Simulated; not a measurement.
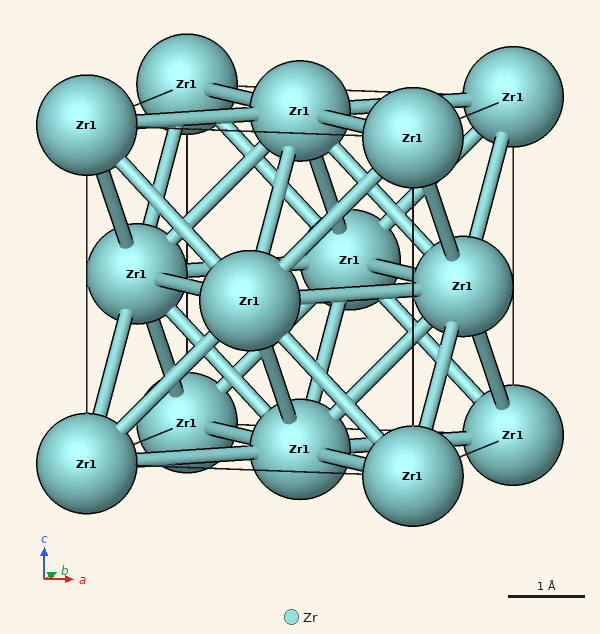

This is crystalline Zr (set up in Fm-3m). A ball-and-stick model of the conventional cell (4 times the calculation's cell), seen slightly off an axis. Lengths and directions refer to the drawn axes.

All numbers below come from DFT PBE, scalar-relativistic, plane waves, PAW. Settings: plane-wave cutoff 420 eV; occupations gaussian; smearing width 0.1 eV; no spin polarisation. The k-mesh is chosen for each cell (16×16×16, 18×18×18).

Now this is done to it. The crystal is put under a hydrostatic pressure of 30 GPa. Cell and atoms are relaxed at that pressure.

The input:
```yaml
crystal:
  lattice:
    - [0.0, 2.1077171384, 2.1077171384]
    - [2.1077171384, 0.0, 2.1077171384]
    - [2.1077171384, 2.1077171384, 0.0]
  atoms:
    - { symbol: Zr, position: [0.0, 0.0, 0.0] }
basis:
  ecutwfc: 420
kpoints:
  mp_grid: { grid: [18, 18, 18] }
hamiltonian:
  xc: pbe
scf:
  occupations: { method: gaussian, width: 0.1 }
output:
  forces: true
  stress: true
  eigenvalues: true
relax:
  adjacent_minimum: "off"
  f_tol: 0.008
  max_steps: 50
  cell: { stress_tol: 0.08, p_target: 30.0 }
```

Launched with:
```bash
dft run input.yaml --threads 1 --pin off --max-ram 1331MiB --backend cpu --events-out ev --progress --plain --runs-dir out
```

What is the effect?

The energy rises by 375 meV per atom. (The two runs use different k-meshes.) Pressure: 0.0 GPa before, 30.0 GPa after. It is metallic before and after. The drawn cell changes as follows: a = b = c 4.527 → 4.194 Å (−7.4 %); the volume changes by −20.5 %. The atoms keep their places relative to the cell (all moves are under 0.005 Å). Among the bonded contacts that change: Zr–Zr 3.201 → 2.966 Å. The space group stays Fm-3m (No. 225).

The changed structure in the same view:

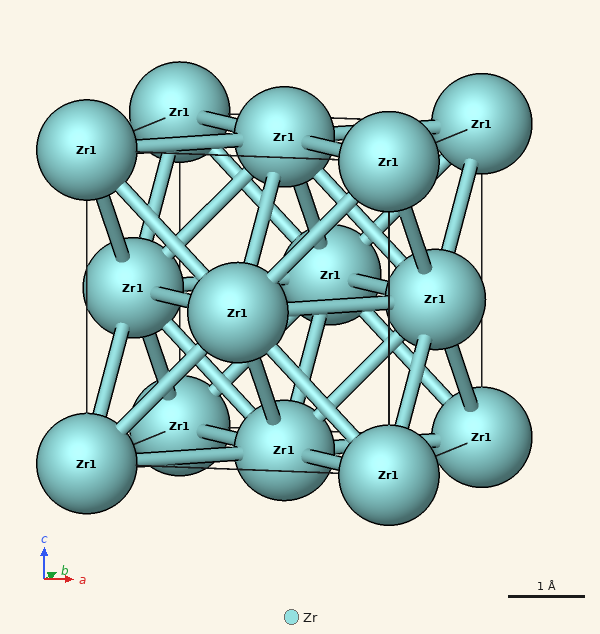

Time and hardware: of two of the runs behind this, the shorter took 5 s of wall time and the longer 22 s, on one thread of Intel Xeon 6975P-C (Granite Rapids), where recorded. For example: PBE cell relaxation, 5 s. Some hosts were shared, and the program was a development build.
